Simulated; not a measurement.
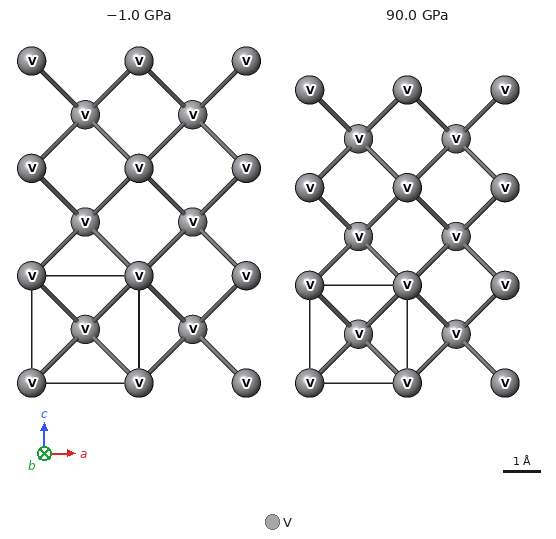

Solid V (set up in Im-3m), relaxed (cell and atoms) at several target pressures. The picture shows the first and the last member. Style: ball-and-stick. Shown: the conventional cell (2 times the calculation's cell), repeated 2 × 1 × 3 with one cell outlined, along the b axis. Lengths and directions refer to the drawn axes.

Computed with an electronic-structure code: DFT PBEsol, scalar-relativistic, plane waves, PAW. (plane-wave cutoff 420 eV; k-point mesh 20 × 20 × 20 at −1.0 to 50.0, 22 × 22 × 22 at 90.0 GPa; occupations gaussian; smearing width 0.1 eV; no spin polarisation; cell and atoms relaxed; force threshold 0.008 eV/Å)

| pressure (GPa) | volume (Å³/atom) | a (Å) |
| --- | --- | --- |
| −1.0 | 13.019 | 2.964 |
| 0.0 | 12.952 | 2.959 |
| 1.0 | 12.887 | 2.954 |
| 4.0 | 12.701 | 2.940 |
| 12.0 | 12.260 | 2.905 |
| 25.0 | ? | ? |
| 50.0 | 10.790 | 2.784 |
| 90.0 | 9.815 | 2.698 |

Question: Fill in the missing row.

Answer: Murnaghan's form V = V₀(1 + B′P/B₀)^(−1/B′), with V₀ = 12.952 Å³ from the row at zero pressure, fits the other rows with B₀ = 200 GPa and B′ = 3.25 (largest miss 0.004 Å³). At 25.0 GPa it gives 12.952 × (1 + 3.25 × 25.0/200)^(−1/3.25) = 11.662 Å³ per atom. The calculation gives 11.663 Å³/atom (a = 2.857 Å). The estimate is 0.001 Å³/atom too low. From the first member to the last: V–V 2.964 → 2.698 Å, V–V 2.567 → 2.336 Å.

The whole series:

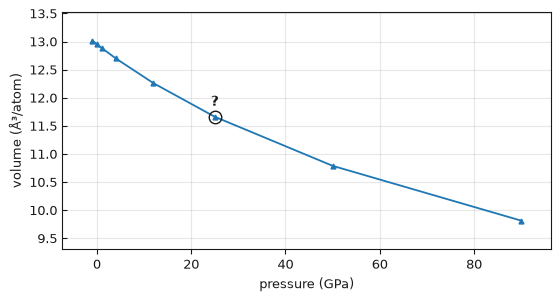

Whether another phase lies lower wasn't checked.

Cost: 8 of the runs behind this needed 2.6 to 6.3 s of wall time each (median 4.2 s), on one thread of Intel Xeon 6975P-C (Granite Rapids). Among them: PBEsol cell relaxation, 4 s. Launch command: `dft run input.yaml --threads 1 --pin off --max-ram 2560MiB --backend cpu --events-out ev --progress --plain --runs-dir out`. The hosts were shared, so the times are rough. The program was a development build.
